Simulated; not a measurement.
**GaP: single-point calculation (part 2 of 2)**

The same run, continued: GaP (slab, 24 atoms in the cell); DFT PBE+D3(BJ), scalar-relativistic, plane waves, PAW, no spin polarisation; cutoff 420 eV, 3×3×1 k-mesh, Gaussian smearing of 0.05 eV. The structure derives from an entry of the Crystallography Open Database. It belongs to a series of runs on one base structure; here: the slab at its places in the relaxed adsorbed structure.

**Output, continued**
```
  k-point 1: bands = ["-16.5502", "-16.4908", "-16.4880", "-16.4184", "-16.4051", "-16.1824", "-16.1292", "-16.1182", "-16.0900", "-16.0700", "-16.0650", "-16.0599", "-16.0570", "-16.0437", "-16.0172", "-16.0063", "-16.0021", "-15.9892", "-15.9776", "-15.9705", "-15.7502", "-15.7189", "-15.7159", "-15.7032", "-15.6644", "-15.6481", "-15.6355", "-15.6251", "-15.6185", "-15.6152", "-15.6061", "-15.6023", "-15.5756", "-15.5730", "-15.5580", "-15.5513", "-15.5479", "-15.5361", "-15.5268", "-15.5228", "-14.7538", "-14.7354", "-14.7247", "-14.7229", "-14.6877", "-14.6840", "-14.6724", "-14.6549", "-14.6404", "-14.6338", "-14.6211", "-14.6155", "-14.5872", "-14.5854", "-14.5801", "-14.5716", "-14.5662", "-14.5568", "-14.5380", "-14.5360", "-13.2213", "-12.4028", "-12.2732", "-11.8613", "-11.6829", "-11.5268", "-11.0361", "-11.0016", "-10.8193", "-10.0589", "-9.5416", "-9.5126", "-7.9149", "-7.7885", "-7.3747", "-7.2545", "-7.2176", "-6.6429", "-6.5539", "-6.1525", "-6.1472", "-5.3415", "-4.8484", "-4.7892", "-4.7203", "-4.4227", "-4.1854", "-4.0880", "-3.9926", "-3.8574", "-3.8195", "-3.5793", "-3.4692", "-3.0785", "-3.0656", "-3.0410", "-2.8971", "-2.7244", "-2.5431", "-2.5392", "-2.1024", "-2.0713", "-1.4124", "-1.1654", "-1.0799", "-0.8635", "-0.8482", "-0.7500", "-0.5334", "-0.4520", "-0.2322", "0.2095", "0.7443", "1.2388", "1.6677", "1.7765", "1.8387", "2.0289", "2.0682", "2.2346", "2.3767", "2.8141", "2.9254", "2.9988", "3.0353", "3.0886", "3.1323", "3.1876", "3.3995", "3.5736", "3.6380", "3.8675"]
  k-point 2: bands = ["-16.5504", "-16.4908", "-16.4880", "-16.4180", "-16.4057", "-16.1815", "-16.1331", "-16.1163", "-16.0929", "-16.0662", "-16.0623", "-16.0617", "-16.0549", "-16.0456", "-16.0190", "-16.0097", "-15.9972", "-15.9834", "-15.9801", "-15.9740", "-15.7491", "-15.7179", "-15.7168", "-15.7053", "-15.6625", "-15.6471", "-15.6411", "-15.6203", "-15.6183", "-15.6130", "-15.6097", "-15.6023", "-15.5738", "-15.5733", "-15.5604", "-15.5552", "-15.5431", "-15.5341", "-15.5263", "-15.5254", "-14.7535", "-14.7362", "-14.7251", "-14.7214", "-14.6886", "-14.6838", "-14.6723", "-14.6558", "-14.6391", "-14.6335", "-14.6205", "-14.6166", "-14.5865", "-14.5838", "-14.5826", "-14.5730", "-14.5649", "-14.5560", "-14.5380", "-14.5365", "-13.2180", "-12.4223", "-12.2699", "-11.7765", "-11.7578", "-11.5250", "-11.0295", "-11.0108", "-10.8187", "-10.0594", "-9.5295", "-9.5239", "-7.9212", "-7.7463", "-7.4103", "-7.2459", "-7.1875", "-6.6747", "-6.5566", "-6.1525", "-6.1494", "-5.3423", "-4.8772", "-4.7599", "-4.7224", "-4.4554", "-4.1268", "-4.1158", "-3.9530", "-3.9264", "-3.8362", "-3.5688", "-3.4690", "-3.0791", "-3.0643", "-3.0389", "-2.8780", "-2.7220", "-2.5397", "-2.5353", "-2.1022", "-2.0697", "-1.4125", "-1.1815", "-1.0775", "-0.8540", "-0.8420", "-0.7502", "-0.4799", "-0.4527", "-0.2530", "0.2302", "0.7283", "1.2458", "1.6010", "1.7660", "1.9109", "1.9739", "2.0667", "2.3167", "2.3276", "2.8414", "2.9027", "2.9902", "3.0201", "3.1020", "3.1264", "3.2330", "3.3873", "3.5509", "3.6421", "3.8564"]
  k-point 4: bands = ["-16.5502", "-16.4909", "-16.4879", "-16.4185", "-16.4051", "-16.1823", "-16.1294", "-16.1181", "-16.0903", "-16.0699", "-16.0636", "-16.0607", "-16.0564", "-16.0447", "-16.0173", "-16.0073", "-16.0002", "-15.9885", "-15.9783", "-15.9711", "-15.7499", "-15.7191", "-15.7156", "-15.7040", "-15.6635", "-15.6489", "-15.6366", "-15.6236", "-15.6184", "-15.6143", "-15.6065", "-15.6031", "-15.5750", "-15.5732", "-15.5587", "-15.5536", "-15.5454", "-15.5354", "-15.5265", "-15.5238", "-14.7538", "-14.7354", "-14.7248", "-14.7227", "-14.6878", "-14.6839", "-14.6724", "-14.6550", "-14.6402", "-14.6338", "-14.6210", "-14.6156", "-14.5871", "-14.5853", "-14.5803", "-14.5718", "-14.5659", "-14.5567", "-14.5380", "-14.5361", "-13.2201", "-12.4126", "-12.2725", "-11.8382", "-11.6956", "-11.5267", "-11.0361", "-11.0028", "-10.8192", "-10.0589", "-9.5400", "-9.5141", "-7.9239", "-7.8003", "-7.3719", "-7.2483", "-7.2090", "-6.6475", "-6.5508", "-6.1510", "-6.1484", "-5.3417", "-4.8496", "-4.7755", "-4.7119", "-4.4322", "-4.1702", "-4.0904", "-3.9883", "-3.8631", "-3.8215", "-3.5833", "-3.4679", "-3.0791", "-3.0692", "-3.0415", "-2.9096", "-2.7252", "-2.5425", "-2.5398", "-2.1023", "-2.0730", "-1.4124", "-1.1636", "-1.0817", "-0.8631", "-0.8476", "-0.7501", "-0.5351", "-0.4570", "-0.2268", "0.2134", "0.7320", "1.2299", "1.6760", "1.7804", "1.8455", "2.0332", "2.0609", "2.2495", "2.3656", "2.8194", "2.9166", "3.0051", "3.0424", "3.0929", "3.1244", "3.1886", "3.3975", "3.5690", "3.6533", "3.8561"]
```

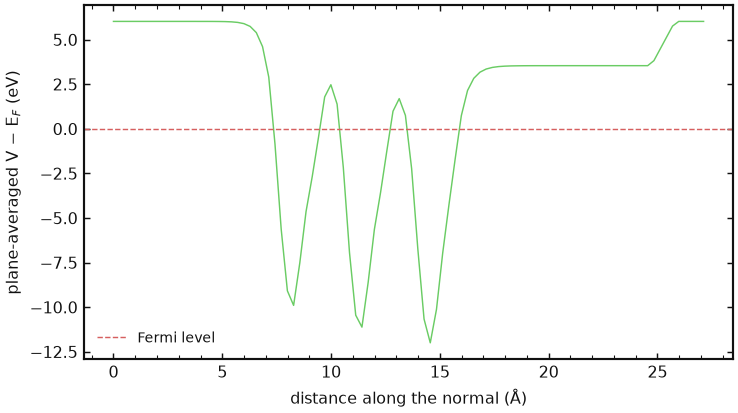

Fig. 1: Plane average of the electrostatic potential energy of an electron across the cell, from the Fermi level. The vacuum level lies 3.54 eV above the Fermi level on the upper side and 6.02 eV on the lower.

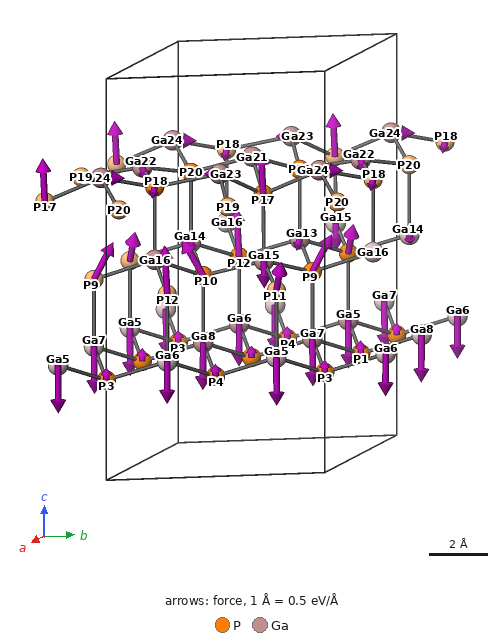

Fig. 2: Forces on the atoms as pink arrows (ball-and-stick view of the cell of the calculation, with the vacuum cut short, seen slightly off an axis; neighbours outside the cell are drawn fainter; atoms are numbered from 1 in the order of the input); the smallest are left out. The largest act on P12 (0.86 eV/Å); Ga5 (0.85 eV/Å); Ga7, Ga8 (0.84 eV/Å); P17 (0.77 eV/Å), among others. The geometry is not a stationary point of this energy.

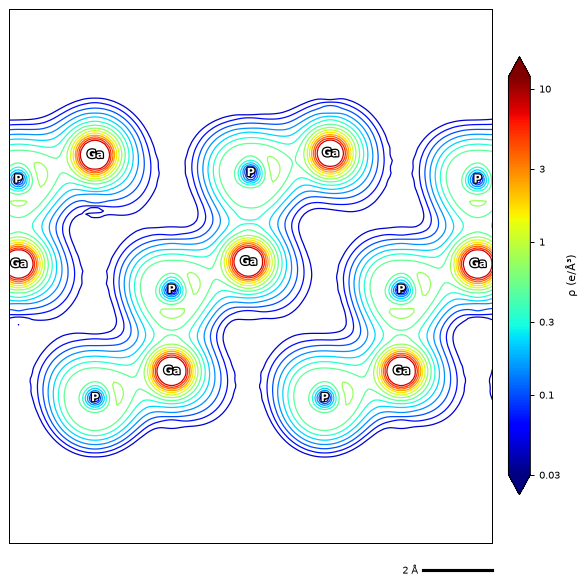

Fig. 3: Valence pseudo-density on the (110) plane of the calculation cell, a cut from vacuum to vacuum. The section cuts through P and Ga sites. Ga–P (2.34 Å): the density is about 0.55 e/Å³ at the midpoint. Ga–P (2.39 Å): ρ is about 0.51 e/Å³ halfway. Ga–P (2.45 Å): ρ is about 0.43 e/Å³ halfway. Ga–P (2.58 Å): ρ at the midpoint is about 0.38 e/Å³, with its minimum of 0.31 e/Å³ about 1.2 Å from Ga. The density dies away to nearly zero in the vacuum. In a PAW calculation such maps are meaningful between the atoms, not at the nuclei.

The run was set up as follows.

**The input**
```yaml
crystal:
  lattice:
    - [7.701573418, 0.0, 0.0]
    - [-3.850786709, 6.6697582291, 0.0]
    - [0.0, 0.0, 27.405046909]
  atoms:
    - { symbol: P, position: [0.5, 0.0, 0.2919170337] }
    - { symbol: P, position: [0.5, 0.5, 0.2919170337] }
    - { symbol: P, position: [0.0, 0.0, 0.2919170337] }
    - { symbol: P, position: [0.0, 0.5, 0.2919170337] }
    - { symbol: Ga, position: [0.1666666667, 0.8333333333, 0.3205992887] }
    - { symbol: Ga, position: [0.1666666667, 0.3333333333, 0.3205992887] }
    - { symbol: Ga, position: [0.6666666667, 0.8333333333, 0.3205992887] }
    - { symbol: Ga, position: [0.6666666667, 0.3333333333, 0.3205992887] }
    - { symbol: P, position: [0.6666666667, 0.8333333333, 0.4066460539] }
    - { symbol: P, position: [0.6666666667, 0.3333333333, 0.4066460539] }
    - { symbol: P, position: [0.1666666667, 0.8333333333, 0.4066460539] }
    - { symbol: P, position: [0.1666666667, 0.3333333333, 0.4066460539] }
    - { symbol: Ga, position: [0.3327368363, 0.6659313873, 0.4341908816] }
    - { symbol: Ga, position: [0.3334468962, 0.1674209152, 0.4347247414] }
    - { symbol: Ga, position: [0.8325836007, 0.6662689692, 0.4303867449] }
    - { symbol: Ga, position: [0.8351439424, 0.167430998, 0.4366241468] }
    - { symbol: P, position: [0.8239202622, 0.6598048019, 0.5155912681] }
    - { symbol: P, position: [0.849878525, 0.1719261544, 0.5305516508] }
    - { symbol: P, position: [0.3303765046, 0.6648632265, 0.5235463486] }
    - { symbol: P, position: [0.333527658, 0.1675981625, 0.5247255257] }
    - { symbol: Ga, position: [0.50404409, 0.5043654801, 0.5498278116] }
    - { symbol: Ga, position: [0.5079274592, 0.002570385, 0.5412795575] }
    - { symbol: Ga, position: [-0.0023141396, 0.5166895588, 0.5514300091] }
    - { symbol: Ga, position: [-0.0007780542, -0.0253684932, 0.5515189453] }
basis:
  ecutwfc: 420
kpoints:
  mp_grid: { grid: [3, 3, 1] }
hamiltonian:
  xc: pbe
  dispersion: d3bj
scf:
  occupations: { method: gaussian, width: 0.05 }
output:
  forces: true
  eigenvalues: true
  write_density: true
  volumetric_format: npy
efield:
  axis: 3
  dipole_correction: true
  ramp_width: 0.04
```

Launch command:
```bash
dft run input.yaml --threads 4 --pin off --max-ram 10240MiB --backend cpu --events-out ev --progress --plain --runs-dir out
```

**Results in brief**

| quantity | value |
| --- | --- |
| outcome | converged |
| electrons treated | 216 |
| free energy | −54471.7597 eV |
| work function, top face | 3.54 eV |
| work function, bottom face | 6.02 eV |
| Fermi energy | −0.561 eV |
| gap on the k-point mesh | none (metallic) |
| work function (upper face) | 3.54 eV |
| largest force (length of the vector) | 0.856 eV/Å |
| hardware | 4 threads of Arm Neoverse V1, 24 GiB of memory available, shared host |
| wall time | 48 s (CPU time 3.1 min) |
| peak memory | 3.3 GiB |
